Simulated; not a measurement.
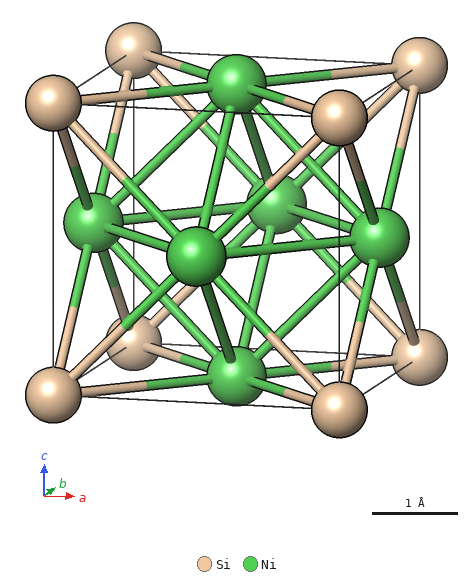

Phonons of a crystal of SiNi3, space group Pm-3m (No. 221), at the zone centre. The picture is a ball-and-stick view of the cell of the calculation, seen slightly off an axis.

Method: DFT PBE, scalar-relativistic, plane waves, PAW. Set-up: plane-wave cutoff 420 eV; k-point mesh 14 × 14 × 14; occupations fermi dirac; smearing width 0.15 eV; no spin polarisation.

The frequencies depend somewhat on the k-mesh and the smearing.

### List the optical modes.

The calculation's cell holds 4 atoms, so there are 9 optical modes, in 3 levels. The optical modes span T₂u + 2T₁u. No level is unstable.

```json
{"level": "1", "symmetry": "T₂u", "frequency (cm⁻¹)": "190", "activity": "silent"}
{"level": "2", "symmetry": "T₁u", "frequency (cm⁻¹)": "225", "activity": "infrared-active"}
{"level": "3", "symmetry": "T₁u", "frequency (cm⁻¹)": "317", "activity": "infrared-active"}
```

The crystal is a metal, so free carriers screen the infrared response.

The displacement patterns (one member of each degenerate set):

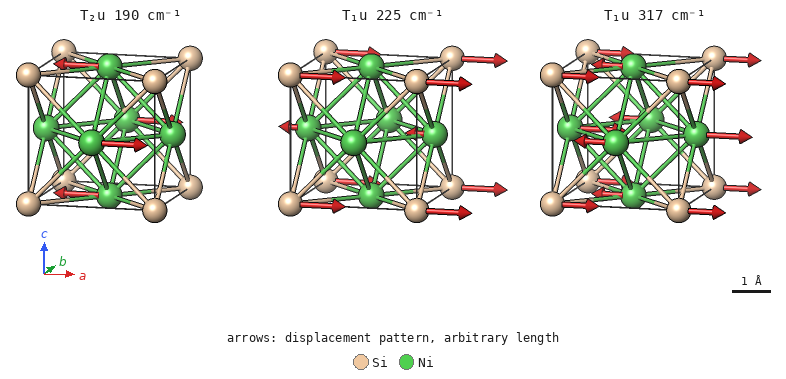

Limits of the set-up: an element that often carries a moment was run without spin polarisation.

Timing: the PBE phonon run behind this took 15 min of wall time on one thread of Intel Xeon at 2.5 GHz (Skylake/Cascade Lake), with a peak memory of 2 GiB. Launch command: `dft run input.yaml --threads 1 --pin off --max-ram 2560MiB --backend cpu --events-out ev --progress --plain --runs-dir out`. The host was shared, and the program was a development build.
